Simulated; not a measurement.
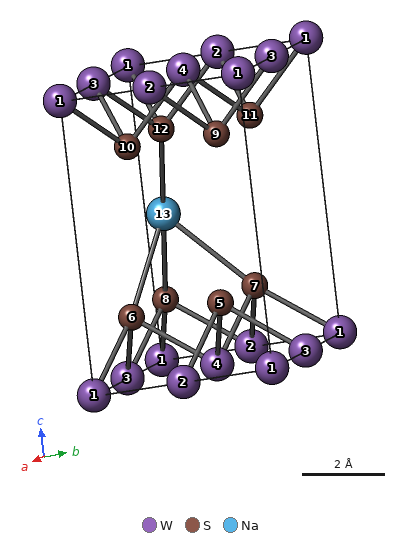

*The input geometry (ball-and-stick view of the cell of the calculation, seen slightly off an axis; atoms are numbered from 1 in the order of the input). An atom can appear more than once, as a periodic image.*

# Run report: NaW$_{4}$S$_{8}$ (charge +1), nudged elastic band (part 1 of 2)

The run: nudged elastic band of NaW$_{4}$S$_{8}$ (defect cell, 13 atoms in the cell, total charge +1). Method and program: DFT PBE, scalar-relativistic, plane waves, PAW, no spin polarisation.

The structure derives from a Materials Project entry. It belongs to a series of runs on one base structure; here: climbing-image band for the jump of Na by 3.19 A. Figures and captions count atoms from 1; the log counts them from 0 in places.

Input file
```yaml
crystal:
  lattice:
    - [3.1877473235, 5.5213403259, 0.0]
    - [-3.1877473235, 5.5213403259, 0.0]
    - [0.0, 3.6808935506, 7.4744493329]
  atoms:
    - { symbol: W, position: [0.9987463299, 0.9987669233, 0.0034766583] }
    - { symbol: W, position: [0.9968128683, 0.5004353208, 0.0020286614] }
    - { symbol: W, position: [0.5004319469, 0.9968033306, 0.0020360338] }
    - { symbol: W, position: [0.5004082615, 0.5004177363, 0.0020072938] }
    - { symbol: S, position: [0.5953339047, 0.5953207611, 0.2136482975] }
    - { symbol: S, position: [0.5966621076, 0.0959169378, 0.2111682659] }
    - { symbol: S, position: [0.095911567, 0.5966929948, 0.2111507612] }
    - { symbol: S, position: [0.0959454881, 0.0959425724, 0.211220504] }
    - { symbol: S, position: [0.7363266575, 0.736320534, 0.790681131] }
    - { symbol: S, position: [0.7338380101, 0.236022218, 0.7937710863] }
    - { symbol: S, position: [0.236013884, 0.7338758003, 0.7937544306] }
    - { symbol: S, position: [0.2360658822, 0.2360605114, 0.793820656] }
    - { symbol: Na, position: [0.1656549108, 0.1661752776, 0.5037484766] }
total_charge: 1
basis:
  ecutwfc: 420
  xc_grid: 2
kpoints:
  mp_grid: { grid: [3, 3, 3], shift: [0.0, 0.0, 0.0] }
hamiltonian:
  xc: pbe
scf:
  occupations: { method: gaussian, width: 0.02 }
output:
  forces: true
neb:
  images: 5
  f_tol: 0.05
  max_iterations: 70
  order_check: false
  final_atoms:
    - { symbol: W, position: [0.9968128683, 1.0004353208, 0.0020286614] }
    - { symbol: W, position: [0.9987463299, 0.4987669233, 0.0034766583] }
    - { symbol: W, position: [0.5004082615, 1.0004177363, 0.0020072938] }
    - { symbol: W, position: [0.5004319469, 0.4968033306, 0.0020360338] }
    - { symbol: S, position: [0.5966621076, 0.5959169378, 0.2111682659] }
    - { symbol: S, position: [0.5953339047, 0.0953207611, 0.2136482975] }
    - { symbol: S, position: [0.0959454881, 0.5959425724, 0.211220504] }
    - { symbol: S, position: [0.095911567, 0.0966929948, 0.2111507612] }
    - { symbol: S, position: [0.7338380101, 0.736022218, 0.7937710863] }
    - { symbol: S, position: [0.7363266575, 0.236320534, 0.790681131] }
    - { symbol: S, position: [0.2360658822, 0.7360605114, 0.793820656] }
    - { symbol: S, position: [0.236013884, 0.2338758003, 0.7937544306] }
    - { symbol: Na, position: [0.1656549108, -0.3338247224, 0.5037484766] }
```

Command:
```bash
dft run input.yaml --threads 4 --pin off --max-ram 10240MiB --backend cpu --events-out ev --progress --plain --runs-dir out
```

What the program printed
```
Warning: neb: disabling space-group detection — the band's intermediate images generally break the endpoint symmetry, so no spatial operation reduces the k-mesh or symmetrises the density, except that a semilocal band can use its path's symmetry ahead of convergence; time reversal is kept, so that k and −k are solved as one point where they differ and the mesh holds both, and exact exchange and, on two spinor components, a DFT+U term hold to it where the run has them: on two components no moment then forms, and a state that bears one, which a typed moment (crystal.atoms[].spin; refused beside efield: under a hybrid functional) reaches, can lie lower, under hf by electronvolts; crystal.symmetry.detect: false (a key that needs symmetry detection or time reversal refuses this as the deck is read) with time_reversal: false beside it drops time reversal too
Engine: dft, x86_64-unknown-linux-gnu
Pseudopotentials: kind: paw
Pseudopotential: W, paw, valence charge 14, recommended cutoff 420 eV (normal), W.paw
Pseudopotential: S, paw, valence charge 6, recommended cutoff 420 eV (normal), S.paw
Pseudopotential: Na, paw, valence charge 9, recommended cutoff 420 eV (normal), Na.paw
Functional definition: PBE
  parameter kappa = 0.804
  parameter beta = 0.06672455060314922
  exchange = pbe_x(kappa = kappa, mu = beta*pi^2/3)
  correlation = pbe_c(beta = beta)
parallel-image band execution: 4 concurrent image workers
NEB image 0
Crystal: 13 atoms, lattice volume = 263.110 Å³
Basis set: ecut = 420 eV, 5185 PW (Γ), exchange–correlation on 90×90×120 points (8 copies of the dense FFT grid, shifted against one another)
Bands: 69, of which v1, the nominal top of the filled ones, is band 56 counted from 1 (55 counted from 0)
Symmetry: 1 space group operations
k-points: 14 of 27 (time reversal used)
Non-local potential: W, projectors of the file, l = 0: 3, l = 1: 2, l = 2: 2, l = 3: 1
Non-local potential: S, projectors of the file, l = 0: 2, l = 1: 2, l = 2: 2
Non-local potential: Na, projectors of the file, l = 0: 3, l = 1: 2, l = 2: 1
PAW form: soft (Blöchl's): semilocal exchange-correlation on the pseudo side does not see the compensation charge
PAW one-centre angular grid: W, 590 points (default); XC on 64 Gauss nodes
PAW one-centre angular grid: S, 110 points (default); XC on 64 Gauss nodes
PAW one-centre angular grid: Na, 110 points (default); XC on 64 Gauss nodes
Initial density: superposition of atomic densities (neutral atoms scaled as one to the charged cell's electrons: chi_scale 0, normalization atom), corrected by the library's trained network
Initial wavefunctions: pseudopotential atomic-orbital guess
Functional: x = pbe(κ = 0.804, μ = 0.2195149727645171), c = pbe(β = 0.06672455060314922)
SCF iter   1: F=—  HF=-50264.214073 eV  |F-HF|=—  |Δ(HF+E_count)|=         —  Δρ=2.75e-2  dr2=7.24e0  ethr=1.77e-3  ⟨swp⟩=8.1  Hψ=4361  notcnv=0
preconditioner: auto → Resta (q_TF=auto, 2.366 Å⁻¹)  ε∞=6.7  [insulator: Δε(μ)=1.369 eV  Ē_g=8.113 eV  σ=0.020 eV  W_gap=1.00  n_scr=64 (ndim 8)  ℏωp=19.4 eV  f_vac=0.152  D(μ)=0.00/eV (n_scr^D=0)  ε∞_Penn≈6.7]
SCF iter   2: F=—  HF=-50263.119907 eV  |F-HF|=—  |Δ(HF+E_count)|=    1.09e0  Δρ=8.82e-3  dr2=3.23e-1  ethr=1.77e-3  ⟨swp⟩=3.1  Hψ=1739  notcnv=0  defer=87
SCF iter   3: F=—  HF=-50263.059788 eV  |F-HF|=—  |Δ(HF+E_count)|=   6.01e-2  Δρ=3.64e-3  dr2=1.16e-1  ethr=2.89e-4  ⟨swp⟩=2.0  Hψ=1322  notcnv=0  defer=87
SCF iter   4: F=—  HF=-50263.036139 eV  |F-HF|=—  |Δ(HF+E_count)|=   2.36e-2  Δρ=1.40e-3  dr2=2.08e-2  ethr=1.04e-4  ⟨swp⟩=2.0  Hψ=1286  notcnv=0  defer=87
SCF iter   5: F=—  HF=-50263.033365 eV  |F-HF|=—  |Δ(HF+E_count)|=   2.77e-3  Δρ=8.71e-4  dr2=6.46e-3  ethr=1.86e-5  ⟨swp⟩=2.0  Hψ=1702  notcnv=0  defer=87
SCF iter   6: F=—  HF=-50263.033163 eV  |F-HF|=—  |Δ(HF+E_count)|=   2.01e-4  Δρ=4.40e-4  dr2=1.33e-3  ethr=5.77e-6  ⟨swp⟩=2.0  Hψ=1346  notcnv=0  defer=87
SCF iter   7: F=—  HF=-50263.033376 eV  |F-HF|=—  |Δ(HF+E_count)|=   2.12e-4  Δρ=1.41e-4  dr2=8.17e-5  ethr=1.19e-6  ⟨swp⟩=2.0  Hψ=1252  notcnv=0  defer=87
SCF iter   8: F=—  HF=-50263.033548 eV  |F-HF|=—  |Δ(HF+E_count)|=   1.72e-4  Δρ=3.77e-5  dr2=6.16e-6  ethr=7.30e-8  ⟨swp⟩=2.1  Hψ=1429  notcnv=0  defer=87
SCF iter   9: F=—  HF=-50263.033563 eV  |F-HF|=—  |Δ(HF+E_count)|=   1.45e-5  Δρ=1.12e-5  dr2=5.25e-7  ethr=5.50e-9  ⟨swp⟩=2.4  Hψ=1472  notcnv=0  defer=87
SCF iter  10: F=-50263.033564 eV  HF=-50263.033564 eV  |F-HF|=2.87e-8  |Δ(HF+E_count)|=   1.43e-6  Δρ=2.73e-6  dr2=4.44e-8  ethr=8.93e-11  ⟨swp⟩=5.6  Hψ=3600  notcnv=0
SCF 1 converged in 10 iterations: F = -50263.033564 eV  dr2 = 4.44e-8
  greatest PAW one-centre occupation: 1.000 electrons in one spin orbital (limit 2), on the W atom at site 1 (counted from 0), in its partial waves of l = 0
NSCF: frozen V_eff on 14 k-points
NEB image 6
SCF iter   1: F=—  HF=-50264.214236 eV  |F-HF|=—  |Δ(HF+E_count)|=         —  Δρ=2.75e-2  dr2=7.24e0  ethr=1.77e-3  ⟨swp⟩=8.0  Hψ=4346  notcnv=0
SCF iter   2: F=—  HF=-50263.119903 eV  |F-HF|=—  |Δ(HF+E_count)|=    1.09e0  Δρ=8.81e-3  dr2=3.23e-1  ethr=1.77e-3  ⟨swp⟩=3.1  Hψ=1741  notcnv=0  defer=87
SCF iter   3: F=—  HF=-50263.059795 eV  |F-HF|=—  |Δ(HF+E_count)|=   6.01e-2  Δρ=3.64e-3  dr2=1.17e-1  ethr=2.88e-4  ⟨swp⟩=2.0  Hψ=1322  notcnv=0  defer=87
SCF iter   4: F=—  HF=-50263.036148 eV  |F-HF|=—  |Δ(HF+E_count)|=   2.36e-2  Δρ=1.40e-3  dr2=2.09e-2  ethr=1.04e-4  ⟨swp⟩=2.0  Hψ=1291  notcnv=0  defer=87
SCF iter   5: F=—  HF=-50263.033368 eV  |F-HF|=—  |Δ(HF+E_count)|=   2.78e-3  Δρ=8.79e-4  dr2=6.58e-3  ethr=1.86e-5  ⟨swp⟩=2.0  Hψ=1702  notcnv=0  defer=87
SCF iter   6: F=—  HF=-50263.033138 eV  |F-HF|=—  |Δ(HF+E_count)|=   2.30e-4  Δρ=4.35e-4  dr2=1.30e-3  ethr=5.88e-6  ⟨swp⟩=2.0  Hψ=1346  notcnv=0  defer=87
SCF iter   7: F=—  HF=-50263.033362 eV  |F-HF|=—  |Δ(HF+E_count)|=   2.25e-4  Δρ=1.41e-4  dr2=8.10e-5  ethr=1.16e-6  ⟨swp⟩=2.0  Hψ=1263  notcnv=0  defer=87
SCF iter   8: F=—  HF=-50263.033548 eV  |F-HF|=—  |Δ(HF+E_count)|=   1.86e-4  Δρ=3.75e-5  dr2=6.08e-6  ethr=7.23e-8  ⟨swp⟩=2.1  Hψ=1435  notcnv=0  defer=87
SCF iter   9: F=—  HF=-50263.033563 eV  |F-HF|=—  |Δ(HF+E_count)|=   1.44e-5  Δρ=1.12e-5  dr2=5.25e-7  ethr=5.43e-9  ⟨swp⟩=2.4  Hψ=1472  notcnv=0  defer=87
SCF iter  10: F=-50263.033564 eV  HF=-50263.033564 eV  |F-HF|=9.26e-9  |Δ(HF+E_count)|=   1.43e-6  Δρ=3.19e-6  dr2=6.56e-8  ethr=8.93e-11  ⟨swp⟩=5.6  Hψ=3606  notcnv=0
SCF 2 converged in 10 iterations: F = -50263.033564 eV  dr2 = 6.56e-8
[... from here on the iterations of each SCF are left out, up to the last one ...]
NSCF: frozen V_eff on 14 k-points
NEB end point (image 0): max|allowed force component| = 1.204e-2 eV/Å (the criterion of neb.relax_end_points is 1.000e-2)
NEB end point (image 6): max|allowed force component| = 1.204e-2 eV/Å (the criterion of neb.relax_end_points is 1.000e-2)
NEB image 1
preconditioner: auto → Resta (q_TF=auto, 2.366 Å⁻¹)  ε∞=6.7  [insulator: Δε(μ)=1.370 eV  Ē_g=8.114 eV  σ=0.020 eV  W_gap=1.00  n_scr=64 (ndim 8)  ℏωp=19.4 eV  f_vac=0.153  D(μ)=0.00/eV (n_scr^D=0)  ε∞_Penn≈6.7]
SCF 3 converged in 11 iterations: F = -50262.911044 eV  dr2 = 7.56e-8
NEB image 2
preconditioner: auto → Resta (q_TF=auto, 2.366 Å⁻¹)  ε∞=6.7  [insulator: Δε(μ)=1.371 eV  Ē_g=8.116 eV  σ=0.020 eV  W_gap=1.00  n_scr=64 (ndim 8)  ℏωp=19.4 eV  f_vac=0.155  D(μ)=0.00/eV (n_scr^D=0)  ε∞_Penn≈6.7]
SCF 4 converged in 11 iterations: F = -50262.611538 eV  dr2 = 7.36e-8
NEB image 3
preconditioner: auto → Resta (q_TF=auto, 2.366 Å⁻¹)  ε∞=6.7  [insulator: Δε(μ)=1.370 eV  Ē_g=8.117 eV  σ=0.020 eV  W_gap=1.00  n_scr=64 (ndim 8)  ℏωp=19.4 eV  f_vac=0.156  D(μ)=0.00/eV (n_scr^D=0)  ε∞_Penn≈6.7]
SCF 5 converged in 11 iterations: F = -50262.431636 eV  dr2 = 4.50e-8
NEB image 4
SCF 6 converged in 11 iterations: F = -50262.604852 eV  dr2 = 7.48e-8
NEB image 5
SCF 7 converged in 11 iterations: F = -50262.905779 eV  dr2 = 4.99e-8
NEB iter   1: max|band force component| = 1.520e0 eV/Å  barrier→ = 0.6019 eV  barrier← = 0.6019 eV  Δτ_max = 0.0912 Å  (75 SCF iters)
NEB image 1
Initial density: handed on by an earlier stage of this run
Initial wavefunctions: those handed on with the density
preconditioner: auto → Resta (q_TF=auto, 2.366 Å⁻¹)  ε∞=6.4  [insulator: Δε(μ)=1.680 eV  Ē_g=8.366 eV  σ=0.020 eV  W_gap=1.00  n_scr=64 (ndim 8)  ℏωp=19.4 eV  f_vac=0.160  D(μ)=0.00/eV (n_scr^D=0)  ε∞_Penn≈6.4]
SCF 8 converged in 9 iterations: F = -50262.927969 eV  dr2 = 3.13e-8
NEB image 2
preconditioner: auto → Resta (q_TF=auto, 2.366 Å⁻¹)  ε∞=6.4  [insulator: Δε(μ)=1.626 eV  Ē_g=8.376 eV  σ=0.020 eV  W_gap=1.00  n_scr=64 (ndim 8)  ℏωp=19.4 eV  f_vac=0.163  D(μ)=0.00/eV (n_scr^D=0)  ε∞_Penn≈6.4]
SCF 9 converged in 9 iterations: F = -50262.698768 eV  dr2 = 8.61e-8
NEB image 3
preconditioner: auto → Resta (q_TF=auto, 2.366 Å⁻¹)  ε∞=6.4  [insulator: Δε(μ)=1.600 eV  Ē_g=8.380 eV  σ=0.020 eV  W_gap=1.00  n_scr=64 (ndim 8)  ℏωp=19.4 eV  f_vac=0.164  D(μ)=0.00/eV (n_scr^D=0)  ε∞_Penn≈6.4]
SCF 10 converged in 10 iterations: F = -50262.571650 eV  dr2 = 1.44e-8
NEB image 4
preconditioner: auto → Resta (q_TF=auto, 2.366 Å⁻¹)  ε∞=6.4  [insulator: Δε(μ)=1.625 eV  Ē_g=8.376 eV  σ=0.020 eV  W_gap=1.00  n_scr=64 (ndim 8)  ℏωp=19.4 eV  f_vac=0.163  D(μ)=0.00/eV (n_scr^D=0)  ε∞_Penn≈6.4]
SCF 11 converged in 10 iterations: F = -50262.693381 eV  dr2 = 9.17e-9
NEB image 5
preconditioner: auto → Resta (q_TF=auto, 2.366 Å⁻¹)  ε∞=6.4  [insulator: Δε(μ)=1.678 eV  Ē_g=8.367 eV  σ=0.020 eV  W_gap=1.00  n_scr=64 (ndim 8)  ℏωp=19.4 eV  f_vac=0.160  D(μ)=0.00/eV (n_scr^D=0)  ε∞_Penn≈6.4]
SCF 12 converged in 8 iterations: F = -50262.923148 eV  dr2 = 5.90e-8
NEB iter   2: max|band force component| = 2.619e-1 eV/Å  barrier→ = 0.4619 eV  barrier← = 0.4619 eV  CI = image 3  Δτ_max = 0.0251 Å  (46 SCF iters)
[... from here on the SCF iterations and repeated set-up lines of each step are left out, up to the last step ...]
NEB image 1
SCF 13 converged in 7 iterations: F = -50262.930082 eV  dr2 = 2.83e-8
NEB image 2
SCF 14 converged in 8 iterations: F = -50262.703027 eV  dr2 = 5.16e-8
NEB image 3
SCF 15 converged in 8 iterations: F = -50262.580137 eV  dr2 = 6.30e-8
NEB image 4
SCF 16 converged in 8 iterations: F = -50262.700875 eV  dr2 = 5.85e-8
NEB image 5
SCF 17 converged in 7 iterations: F = -50262.926708 eV  dr2 = 2.01e-8
NEB iter   3: max|band force component| = 1.013e-1 eV/Å  barrier→ = 0.4534 eV  barrier← = 0.4534 eV  CI = image 3  Δτ_max = 0.0152 Å  (38 SCF iters)
NEB image 1
SCF 18 converged in 6 iterations: F = -50262.930103 eV  dr2 = 3.26e-8
NEB image 2
SCF 19 converged in 7 iterations: F = -50262.703744 eV  dr2 = 6.84e-8
NEB image 3
SCF 20 converged in 8 iterations: F = -50262.581875 eV  dr2 = 7.96e-9
NEB image 4
SCF 21 converged in 7 iterations: F = -50262.701801 eV  dr2 = 5.92e-8
NEB image 5
SCF 22 converged in 6 iterations: F = -50262.926818 eV  dr2 = 3.20e-8
NEB iter   4: max|band force component| = 3.284e-2 eV/Å  barrier→ = 0.4517 eV  barrier← = 0.4517 eV  CI = image 3  Δτ_max = 0.1978 Å  (34 SCF iters)
NEB image 3
SCF 23 converged in 10 iterations: F = -50262.604340 eV  dr2 = 5.78e-8
NEB iter   5: max|band force component| = 2.495e-1 eV/Å  barrier→ = 0.4292 eV  barrier← = 0.4292 eV  CI = image 3  Δτ_max = 0.1002 Å  (10 SCF iters)
NEB image 1
SCF 24 converged in 9 iterations: F = -50262.925726 eV  dr2 = 1.59e-8
NEB image 2
SCF 25 converged in 10 iterations: F = -50262.700396 eV  dr2 = 1.86e-8
NEB image 3
SCF 26 converged in 10 iterations: F = -50262.626529 eV  dr2 = 1.70e-8
NEB image 4
SCF 27 converged in 10 iterations: F = -50262.698702 eV  dr2 = 1.92e-8
NEB image 5
SCF 28 converged in 9 iterations: F = -50262.922490 eV  dr2 = 1.63e-8
NEB iter   6: max|band force component| = 1.857e-1 eV/Å  barrier→ = 0.4070 eV  barrier← = 0.4070 eV  CI = image 3  Δτ_max = 0.1974 Å  (48 SCF iters)
NEB image 1
SCF 29 converged in 10 iterations: F = -50262.920493 eV  dr2 = 1.97e-8
NEB image 2
SCF 30 converged in 10 iterations: F = -50262.716439 eV  dr2 = 5.51e-8
NEB image 3
SCF 31 converged in 10 iterations: F = -50262.673403 eV  dr2 = 5.84e-8
NEB image 4
SCF 32 converged in 10 iterations: F = -50262.715366 eV  dr2 = 5.46e-8
NEB image 5
SCF 33 converged in 10 iterations: F = -50262.917631 eV  dr2 = 1.99e-8
NEB iter   7: max|band force component| = 1.859e-1 eV/Å  barrier→ = 0.3602 eV  barrier← = 0.3602 eV  CI = image 3  Δτ_max = 0.1975 Å  (50 SCF iters)
NEB image 1
SCF 34 converged in 9 iterations: F = -50262.909841 eV  dr2 = 6.04e-8
NEB image 2
SCF 35 converged in 10 iterations: F = -50262.723482 eV  dr2 = 7.63e-8
NEB image 3
SCF 36 converged in 10 iterations: F = -50262.704565 eV  dr2 = 5.55e-8
NEB image 4
SCF 37 converged in 10 iterations: F = -50262.722970 eV  dr2 = 7.46e-8
NEB image 5
SCF 38 converged in 9 iterations: F = -50262.907271 eV  dr2 = 5.78e-8
NEB iter   8: max|band force component| = 2.033e-1 eV/Å  barrier→ = 0.3290 eV  barrier← = 0.3290 eV  CI = image 3  Δτ_max = 0.1953 Å  (48 SCF iters)
NEB image 1
SCF 39 converged in 9 iterations: F = -50262.882757 eV  dr2 = 2.60e-8
NEB image 2
SCF 40 converged in 10 iterations: F = -50262.709432 eV  dr2 = 3.78e-8
NEB image 3
SCF 41 converged in 10 iterations: F = -50262.707548 eV  dr2 = 5.14e-8
NEB image 4
SCF 42 converged in 10 iterations: F = -50262.740925 eV  dr2 = 9.87e-9
NEB image 5
SCF 43 converged in 8 iterations: F = -50262.921486 eV  dr2 = 5.09e-8
NEB iter   9: max|band force component| = 2.475e-1 eV/Å  barrier→ = 0.3260 eV  barrier← = 0.3260 eV  CI = image 3  Δτ_max = 0.0996 Å  (47 SCF iters)
NEB image 1
SCF 44 converged in 8 iterations: F = -50262.895379 eV  dr2 = 5.51e-8
NEB image 2
SCF 45 converged in 10 iterations: F = -50262.716368 eV  dr2 = 1.00e-8
NEB image 3
SCF 46 converged in 10 iterations: F = -50262.716179 eV  dr2 = 2.01e-8
NEB image 4
SCF 47 converged in 10 iterations: F = -50262.729595 eV  dr2 = 6.66e-9
NEB image 5
SCF 48 converged in 8 iterations: F = -50262.910152 eV  dr2 = 4.41e-8
NEB iter  10: max|band force component| = 1.693e-1 eV/Å  barrier→ = 0.3174 eV  barrier← = 0.3174 eV  CI = image 3  Δτ_max = 0.1941 Å  (46 SCF iters)
NEB image 1
SCF 49 converged in 8 iterations: F = -50262.909335 eV  dr2 = 3.47e-8
NEB image 2
SCF 50 converged in 10 iterations: F = -50262.727102 eV  dr2 = 7.11e-9
NEB image 3
SCF 51 converged in 11 iterations: F = -50262.712886 eV  dr2 = 8.24e-9
NEB image 4
SCF 52 converged in 10 iterations: F = -50262.711205 eV  dr2 = 2.63e-8
NEB image 5
SCF 53 converged in 9 iterations: F = -50262.884353 eV  dr2 = 1.57e-8
NEB iter  11: max|band force component| = 2.422e-1 eV/Å  barrier→ = 0.3224 eV  barrier← = 0.3224 eV  CI = image 4  Δτ_max = 0.1000 Å  (48 SCF iters)
NEB image 1
preconditioner: auto → Resta (q_TF=auto, 2.366 Å⁻¹)  ε∞=6.4  [insulator: Δε(μ)=1.712 eV  Ē_g=8.369 eV  σ=0.020 eV  W_gap=1.00  n_scr=64 (ndim 8)  ℏωp=19.4 eV  f_vac=0.160  D(μ)=0.00/eV (n_scr^D=0)  ε∞_Penn≈6.4]
SCF 54 converged in 8 iterations: F = -50262.912905 eV  dr2 = 1.09e-8
NEB image 2
preconditioner: auto → Resta (q_TF=auto, 2.366 Å⁻¹)  ε∞=6.4  [insulator: Δε(μ)=1.706 eV  Ē_g=8.383 eV  σ=0.020 eV  W_gap=1.00  n_scr=64 (ndim 8)  ℏωp=19.4 eV  f_vac=0.164  D(μ)=0.00/eV (n_scr^D=0)  ε∞_Penn≈6.4]
SCF 55 converged in 8 iterations: F = -50262.730517 eV  dr2 = 6.52e-8
NEB image 3
preconditioner: auto → Resta (q_TF=auto, 2.366 Å⁻¹)  ε∞=6.4  [insulator: Δε(μ)=1.724 eV  Ē_g=8.386 eV  σ=0.020 eV  W_gap=1.00  n_scr=64 (ndim 8)  ℏωp=19.4 eV  f_vac=0.167  D(μ)=0.00/eV (n_scr^D=0)  ε∞_Penn≈6.4]
SCF 56 converged in 10 iterations: F = -50262.714920 eV  dr2 = 9.08e-9
NEB image 4
preconditioner: auto → Resta (q_TF=auto, 2.366 Å⁻¹)  ε∞=6.4  [insulator: Δε(μ)=1.715 eV  Ē_g=8.386 eV  σ=0.020 eV  W_gap=1.00  n_scr=64 (ndim 8)  ℏωp=19.4 eV  f_vac=0.166  D(μ)=0.00/eV (n_scr^D=0)  ε∞_Penn≈6.4]
SCF 57 converged in 10 iterations: F = -50262.707405 eV  dr2 = 1.19e-8
NEB image 5
iter 1 solved again at ethr=1.15e-5 eV; its pass at ethr=3.10e-3 eV (dr2=1.29e-2 eV) is discarded
SCF iter   1: F=—  HF=-50262.870264 eV  |F-HF|=—  |Δ(HF+E_count)|=         —  Δρ=2.66e-3  dr2=1.27e-2  ethr=1.15e-5  ⟨swp⟩=2.4  Hψ=4040  notcnv=0
preconditioner: auto → Resta (q_TF=auto, 2.366 Å⁻¹)  ε∞=6.4  [insulator: Δε(μ)=1.712 eV  Ē_g=8.372 eV  σ=0.020 eV  W_gap=1.00  n_scr=64 (ndim 8)  ℏωp=19.4 eV  f_vac=0.161  D(μ)=0.00/eV (n_scr^D=0)  ε∞_Penn≈6.4]
SCF iter   2: F=—  HF=-50262.866739 eV  |F-HF|=—  |Δ(HF+E_count)|=   3.53e-3  Δρ=1.47e-3  dr2=4.43e-3  ethr=1.14e-5  ⟨swp⟩=2.0  Hψ=1106  notcnv=0
SCF iter   3: F=—  HF=-50262.864857 eV  |F-HF|=—  |Δ(HF+E_count)|=   1.88e-3  Δρ=3.84e-4  dr2=1.05e-3  ethr=3.95e-6  ⟨swp⟩=2.0  Hψ=1776  notcnv=0
SCF iter   4: F=—  HF=-50262.864720 eV  |F-HF|=—  |Δ(HF+E_count)|=   1.37e-4  Δρ=1.52e-4  dr2=9.37e-5  ethr=9.42e-7  ⟨swp⟩=2.0  Hψ=1169  notcnv=0
SCF iter   5: F=—  HF=-50262.864728 eV  |F-HF|=—  |Δ(HF+E_count)|=   7.41e-6  Δρ=5.11e-5  dr2=1.39e-5  ethr=8.36e-8  ⟨swp⟩=2.0  Hψ=1354  notcnv=0
SCF iter   6: F=—  HF=-50262.864730 eV  |F-HF|=—  |Δ(HF+E_count)|=   2.40e-6  Δρ=1.41e-5  dr2=1.38e-6  ethr=1.24e-8  ⟨swp⟩=2.0  Hψ=1527  notcnv=0
SCF iter   7: F=—  HF=-50262.864731 eV  |F-HF|=—  |Δ(HF+E_count)|=   1.26e-6  Δρ=8.82e-6  dr2=5.23e-7  ethr=1.24e-9  ⟨swp⟩=2.0  Hψ=1512  notcnv=0
SCF iter   8: F=—  HF=-50262.864731 eV  |F-HF|=—  |Δ(HF+E_count)|=   1.07e-7  Δρ=4.17e-6  dr2=1.13e-7  ethr=4.67e-10  ⟨swp⟩=2.0  Hψ=1355  notcnv=0
SCF iter   9: F=-50262.864732 eV  HF=-50262.864732 eV  |F-HF|=9.36e-9  |Δ(HF+E_count)|=   5.31e-8  Δρ=2.24e-6  dr2=3.31e-8  ethr=8.93e-11  ⟨swp⟩=5.0  Hψ=3176  notcnv=0
SCF 58 converged in 9 iterations: F = -50262.864732 eV  dr2 = 3.31e-8
NEB image 1
NSCF: frozen V_eff on 14 k-points
NEB image 2
NSCF: frozen V_eff on 14 k-points
NEB image 3
NSCF: frozen V_eff on 14 k-points
NEB image 5
NSCF: frozen V_eff on 14 k-points
NEB image 4
NSCF: frozen V_eff on 14 k-points
the band table was solved once a step of the walk had ended and its energy, with any forces and stress, was formed, with the checks that follow a solve (3978 applications of the Hamiltonian). They found nothing against the state; the energy, forces and stress were not computed again (output.eigenvalues in the input reference)
NEB iter  12: max|band force component| = 3.038e-2 eV/Å  barrier→ = 0.3262 eV  barrier← = 0.3262 eV  CI = image 4  Δτ_max = 0.0000 Å  (45 SCF iters)
```

The PBE path search behind this (13 atoms in its input) took 14 min on 4 threads of Intel Xeon at 2.5 GHz (Skylake/Cascade Lake), with a peak memory of 1.8 GiB. The host was shared, and the program was a development build.
